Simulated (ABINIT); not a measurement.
## Run report: InPd, optical-spectrum calculation (part 2 of 2)

InPd (2 atoms in the cell); Kohn-Sham DFT of a periodic cell, LDA, HGH LDA semicore, no spin polarisation (ABINIT 10.8.3); cutoff 1442.2 eV, 12×12×12 k-mesh, Gaussian smearing of 0.136 eV. The structure derives from a Materials Project entry.

Geometry of the input (Å; fractional positions):
```
3.2719  0.0000  0.0000
0.0000  3.2719  0.0000
0.0000  0.0000  3.2719
In 0.0000  0.0000  0.0000
Pd 0.5000  0.5000  0.5000
```

Log, continued:
```
--- !ResultsGS
iteration_state: {dtset: 1, }
comment   : Summary of ground state results
lattice_vectors:
- [  6.1829661,   0.0000000,   0.0000000, ]
- [  0.0000000,   6.1829661,   0.0000000, ]
- [  0.0000000,   0.0000000,   6.1829661, ]
lattice_lengths: [   6.18297,    6.18297,    6.18297, ]
lattice_angles: [ 90.000,  90.000,  90.000, ] # degrees, (23, 13, 12)
lattice_volume:   2.3636905E+02
convergence: {deltae: -1.478E-12, res2:  2.160E-16, residm:  1.213E-04, diffor: null, }
etotal    :  -1.83433065E+02
entropy   :   0.00000000E+00
fermie    :   3.35860266E-01
cartesian_stress_tensor: # hartree/bohr^3
- [  2.40908482E-04,   0.00000000E+00,   0.00000000E+00, ]
- [  0.00000000E+00,   2.40908482E-04,   0.00000000E+00, ]
- [  0.00000000E+00,   0.00000000E+00,   2.40908482E-04, ]
pressure_GPa:  -7.0878E+00
xred      :
- [  0.0000E+00,   0.0000E+00,   0.0000E+00, In]
- [  5.0000E-01,   5.0000E-01,   5.0000E-01, Pd]
cartesian_forces: # hartree/bohr
- [ -0.00000000E+00,  -0.00000000E+00,  -0.00000000E+00, ]
- [ -0.00000000E+00,  -0.00000000E+00,  -0.00000000E+00, ]
force_length_stats: {min:   0.00000000E+00, max:   0.00000000E+00, mean:   0.00000000E+00, }
...

 Integrated electronic density in atomic spheres:
 ------------------------------------------------
 Atom  Sphere_radius  Integrated_density
    1        2.00000          9.89270640
    2        2.00000         15.28132034
================================================================================

 ----iterations are completed or convergence reached----

 Mean square residual over all n,k,spin=   20.114E-08; max=  12.134E-05
 reduced coordinates (array xred) for    2 atoms
       0.000000000000      0.000000000000      0.000000000000
       0.500000000000      0.500000000000      0.500000000000
 rms dE/dt=  0.0000E+00; max dE/dt=  0.0000E+00; dE/dt below (all hartree)
    1       0.000000000000      0.000000000000      0.000000000000
    2       0.000000000000      0.000000000000      0.000000000000

 cartesian coordinates (angstrom) at end:
    1      0.00000000000000     0.00000000000000     0.00000000000000
    2      1.63594238888184     1.63594238888184     1.63594238888184

 cartesian forces (hartree/bohr) at end:
    1     -0.00000000000000    -0.00000000000000    -0.00000000000000
    2     -0.00000000000000    -0.00000000000000    -0.00000000000000
 frms,max,avg= 0.0000000E+00 0.0000000E+00   0.000E+00  0.000E+00  0.000E+00 h/b

 cartesian forces (eV/Angstrom) at end:
    1     -0.00000000000000    -0.00000000000000    -0.00000000000000
    2     -0.00000000000000    -0.00000000000000    -0.00000000000000
 frms,max,avg= 0.0000000E+00 0.0000000E+00   0.000E+00  0.000E+00  0.000E+00 e/A
 length scales=  6.182966145500  6.182966145500  6.182966145500 bohr
              =  3.271884777764  3.271884777764  3.271884777764 angstroms
 Fermi (or HOMO) energy (hartree) =   0.33586   Average Vxc (hartree)=  -0.46361
 Eigenvalues (hartree) for nkpt=  56  k points:
 kpt#   1, nband= 20, wtk=  0.00463, kpt=  0.0417  0.0417  0.0417 (reduced coord)
  -2.76820   -1.50730   -1.50730   -1.50730   -0.21243   -0.21243   -0.19798   -0.19798
  -0.19787   -0.03468    0.19645    0.19645    0.24996    0.25159    0.25159    0.48281
   0.48525    0.48525    0.68515    0.74836
      occupation numbers for kpt#   1
   2.00000    2.00000    2.00000    2.00000    2.00000    2.00000    2.00000    2.00000
   2.00000    2.00000    2.00000    2.00000    2.00000    2.00000    2.00000    0.00000
   0.00000    0.00000    0.00000    0.00000
 prteigrs : prtvol=0 or 1, do not print more k-points.

--- !EnergyTerms
iteration_state     : {dtset: 1, }
comment             : Components of total free energy in Hartree
kinetic             :  8.92453902247897E+01
hartree             :  4.07534834461964E+01
xc                  : -1.98077274591748E+01
Ewald energy        : -1.43466230415013E+02
psp_core            :  8.53726492705737E+00
local_psp           : -1.25305256856313E+02
non_local_psp       : -3.33896646620587E+01
internal            : -1.83432740794516E+02
'-kT*entropy'       : -3.24322692136641E-04
total_energy        : -1.83433065117208E+02
total_energy_eV     : -4.99146798518854E+03
band_energy         : -1.39412428976370E+01
...

 Cartesian components of stress tensor (hartree/bohr^3)
  sigma(1 1)=  2.40908482E-04  sigma(3 2)=  0.00000000E+00
  sigma(2 2)=  2.40908482E-04  sigma(3 1)=  0.00000000E+00
  sigma(3 3)=  2.40908482E-04  sigma(2 1)=  0.00000000E+00

-Cartesian components of stress tensor (GPa)         [Pressure= -7.0878E+00 GPa]
- sigma(1 1)=  7.08777224E+00  sigma(3 2)=  0.00000000E+00
- sigma(2 2)=  7.08777224E+00  sigma(3 1)=  0.00000000E+00
- sigma(3 3)=  7.08777224E+00  sigma(2 1)=  0.00000000E+00

================================================================================
== DATASET  2 ==================================================================

--- !DatasetInfo
iteration_state: {dtset: 2, }
dimensions: {natom: 2, nkpt: 56, mband: 32, nsppol: 1, nspinor: 1, nspden: 1, mpw: 4377, }
cutoff_energies: {ecut:  53.0, pawecutdg:  -1.0, }
electrons: {nelect:   3.10000000E+01, charge:   0.00000000E+00, occopt:   7.00000000E+00, tsmear:   4.99790782E-03, }
meta: {optdriver: 0, ionmov: 0, optcell: 0, iscf: -3, paral_kgb: 0, }
...

 mkfilename : getden/=0, take file _DEN from output of DATASET   1.

 Exchange-correlation functional for the present dataset will be:
  LDA: Perdew-Wang 92 LSD fit to Ceperley-Alder data - ixc=7
  J.P.Perdew and Y.Wang, PRB 45, 13244 (1992)

 Real(R)+Recip(G) space primitive vectors, cartesian coordinates (Bohr,Bohr^-1):
 R(1)=  6.1829661  0.0000000  0.0000000  G(1)=  0.1617347  0.0000000  0.0000000
 R(2)=  0.0000000  6.1829661  0.0000000  G(2)=  0.0000000  0.1617347  0.0000000
 R(3)=  0.0000000  0.0000000  6.1829661  G(3)=  0.0000000  0.0000000  0.1617347
 Unit cell volume ucvol=  2.3636905E+02 bohr^3
 Angles (23,13,12)=  9.00000000E+01  9.00000000E+01  9.00000000E+01 degrees

 getcut: wavevector=  0.0000  0.0000  0.0000  ngfft=  45  45  45
         ecut(hartree)=     53.000   => boxcut(ratio)=   2.17146
--------------------------------------------------------------------------------

================================================================================

--- !BeginCycle
iteration_state: {dtset: 2, }
solver: {iscf: -3, nstep: 120, nline: 4, wfoptalg: 0, }
tolerances: {tolwfr: 1.00E-12, }
...

     iter   Etot(hartree)      deltaE(h)  residm     vres2
 Non-SCF case, kpt    1 (  0.04167  0.04167  0.04167), residuals and eigenvalues=
  2.81E-13  2.15E-13  5.92E-13  1.05E-13  1.71E-13  2.73E-13  2.89E-13  2.23E-13
  7.72E-13  9.42E-13  1.56E-13  1.19E-13  1.19E-13  3.63E-13  1.12E-13  2.40E-13
  7.28E-13  8.42E-13  1.39E-13  8.31E-13  3.84E-13  4.33E-13  5.09E-13  6.17E-13
  3.91E-13  7.67E-13  6.76E-13  4.43E-13  6.76E-13  1.31E-07  6.76E-13  4.18E-07
 -2.7682E+00 -1.5073E+00 -1.5073E+00 -1.5073E+00 -2.1243E-01 -2.1243E-01
 -1.9798E-01 -1.9798E-01 -1.9787E-01 -3.4682E-02  1.9645E-01  1.9645E-01
  2.4996E-01  2.5159E-01  2.5159E-01  4.8281E-01  4.8525E-01  4.8525E-01
  6.8515E-01  7.4836E-01  7.4836E-01  9.4337E-01  9.4337E-01  9.5117E-01
  1.0521E+00  1.0696E+00  1.0696E+00  1.1918E+00  1.1918E+00  1.2601E+00
  1.2619E+00  1.2619E+00
 prteigrs : prtvol=0 or 1, do not print more k-points.

--- !ResultsGS
iteration_state: {dtset: 2, }
comment   : Summary of ground state results
lattice_vectors:
- [  6.1829661,   0.0000000,   0.0000000, ]
- [  0.0000000,   6.1829661,   0.0000000, ]
- [  0.0000000,   0.0000000,   6.1829661, ]
lattice_lengths: [   6.18297,    6.18297,    6.18297, ]
lattice_angles: [ 90.000,  90.000,  90.000, ] # degrees, (23, 13, 12)
lattice_volume:   2.3636905E+02
convergence: {deltae:  0.000E+00, res2:  0.000E+00, residm:  9.998E-13, diffor:  0.000E+00, }
etotal    :  -1.83433065E+02
entropy   :   0.00000000E+00
fermie    :   3.35860267E-01
cartesian_stress_tensor: null
pressure_GPa: null
xred      :
- [  0.0000E+00,   0.0000E+00,   0.0000E+00, In]
- [  5.0000E-01,   5.0000E-01,   5.0000E-01, Pd]
cartesian_forces: null
force_length_stats: {min: null, max: null, mean: null, }
...

 Integrated electronic density in atomic spheres:
 ------------------------------------------------
 Atom  Sphere_radius  Integrated_density
    1        2.00000          9.89270640
    2        2.00000         15.28132035
================================================================================

 ----iterations are completed or convergence reached----

 Mean square residual over all n,k,spin=   36.692E-14; max=  99.983E-14
 reduced coordinates (array xred) for    2 atoms
       0.000000000000      0.000000000000      0.000000000000
       0.500000000000      0.500000000000      0.500000000000

 cartesian coordinates (angstrom) at end:
    1      0.00000000000000     0.00000000000000     0.00000000000000
    2      1.63594238888184     1.63594238888184     1.63594238888184
 length scales=  6.182966145500  6.182966145500  6.182966145500 bohr
              =  3.271884777764  3.271884777764  3.271884777764 angstroms
 Eigenvalues (hartree) for nkpt=  56  k points:
 kpt#   1, nband= 32, wtk=  0.00463, kpt=  0.0417  0.0417  0.0417 (reduced coord)
  -2.76820   -1.50730   -1.50730   -1.50730   -0.21243   -0.21243   -0.19798   -0.19798
  -0.19787   -0.03468    0.19645    0.19645    0.24996    0.25159    0.25159    0.48281
   0.48525    0.48525    0.68515    0.74836    0.74836    0.94337    0.94337    0.95117
   1.05214    1.06961    1.06961    1.19185    1.19185    1.26014    1.26191    1.26191
      occupation numbers for kpt#   1
   2.00000    2.00000    2.00000    2.00000    2.00000    2.00000    2.00000    2.00000
   2.00000    2.00000    2.00000    2.00000    2.00000    2.00000    2.00000    0.00000
   0.00000    0.00000    0.00000    0.00000    0.00000    0.00000    0.00000    0.00000
   0.00000    0.00000    0.00000    0.00000    0.00000    0.00000    0.00000    0.00000
 prteigrs : prtvol=0 or 1, do not print more k-points.

--- !EnergyTerms
iteration_state     : {dtset: 2, }
comment             : Components of total free energy in Hartree
kinetic             :  8.92453902141573E+01
hartree             :  4.07534834461964E+01
xc                  : -1.98077274591748E+01
Ewald energy        : -1.43466230415013E+02
psp_core            :  8.53726492705737E+00
local_psp           : -1.25305256856313E+02
non_local_psp       : -3.33896646322332E+01
internal            : -1.83432740775323E+02
'-kT*entropy'       : -3.24322692339893E-04
total_energy        : -1.83433065098016E+02
...

--- !EnergyTermsDC
iteration_state     : {dtset: 2, }
comment             : '"Double-counting" decomposition of free energy'
band_energy         : -1.39412428798337E+01
Ewald energy        : -1.43466230415013E+02
psp_core            :  8.53726492705737E+00
xc_dc               : -3.45625324267194E+01
internal            : -1.83432740794509E+02
'-kT*entropy'       : -3.24322692339893E-04
total_energy_dc     : -1.83433065117201E+02
...

================================================================================
== DATASET  3 ==================================================================

--- !DatasetInfo
iteration_state: {dtset: 3, }
dimensions: {natom: 2, nkpt: 56, mband: 28, nsppol: 1, nspinor: 1, nspden: 1, mpw: 4377, }
cutoff_energies: {ecut:  53.0, pawecutdg:  -1.0, }
electrons: {nelect:   3.10000000E+01, charge:   0.00000000E+00, occopt:   7.00000000E+00, tsmear:   4.99790782E-03, }
meta: {optdriver: 8, wfk_task: 7, }
...

 mkfilename : getwfk/=0, take file _WFK from output of DATASET   2.

 Exchange-correlation functional for the present dataset will be:
  LDA: Perdew-Wang 92 LSD fit to Ceperley-Alder data - ixc=7
  J.P.Perdew and Y.Wang, PRB 45, 13244 (1992)

--------------------------------------------------------------------------------

 Computation of velocity matrix elements (DDK)

 Parameters extracted from the Abinit header:
    ecut:     53.0
    nkpt:    1728
    mband:   32
    nsppol:  1
    nspinor: 1
    useylm:  0
    inclvkb: 2
    bmin: 1, bmax: 32
    Computing diagonal and off-diagonal matrix elements
    Between band index bmin: 1, bmax: 32

== END DATASET(S) ==============================================================
================================================================================

 -outvars: echo values of variables after computation  --------
            acell      6.1829661455E+00  6.1829661455E+00  6.1829661455E+00 Bohr
           etotal1    -1.8343306512E+02
           etotal2    -1.8343306512E+02
           etotal3     0.0000000000E+00
            fcart1    -0.0000000000E+00 -0.0000000000E+00 -0.0000000000E+00
                      -0.0000000000E+00 -0.0000000000E+00 -0.0000000000E+00
            fcart3     0.0000000000E+00  0.0000000000E+00  0.0000000000E+00
                       0.0000000000E+00  0.0000000000E+00  0.0000000000E+00
           strten1     2.4090848173E-04  2.4090848173E-04  2.4090848173E-04
                       0.0000000000E+00  0.0000000000E+00  0.0000000000E+00
           strten3     0.0000000000E+00  0.0000000000E+00  0.0000000000E+00
                       0.0000000000E+00  0.0000000000E+00  0.0000000000E+00
           xangst      0.0000000000E+00  0.0000000000E+00  0.0000000000E+00
                       1.6359423889E+00  1.6359423889E+00  1.6359423889E+00
             xred      0.0000000000E+00  0.0000000000E+00  0.0000000000E+00
                       5.0000000000E-01  5.0000000000E-01  5.0000000000E-01
 Calculation completed.
```

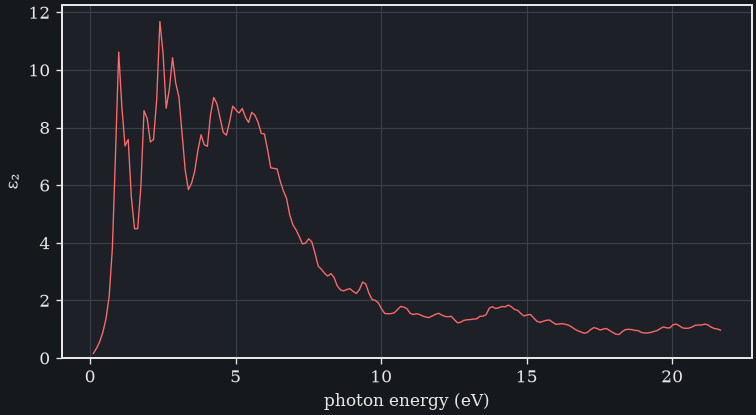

Imaginary part of the dielectric function (first component that the program prints). The highest peak, 11.7, lies at 2.40 eV.
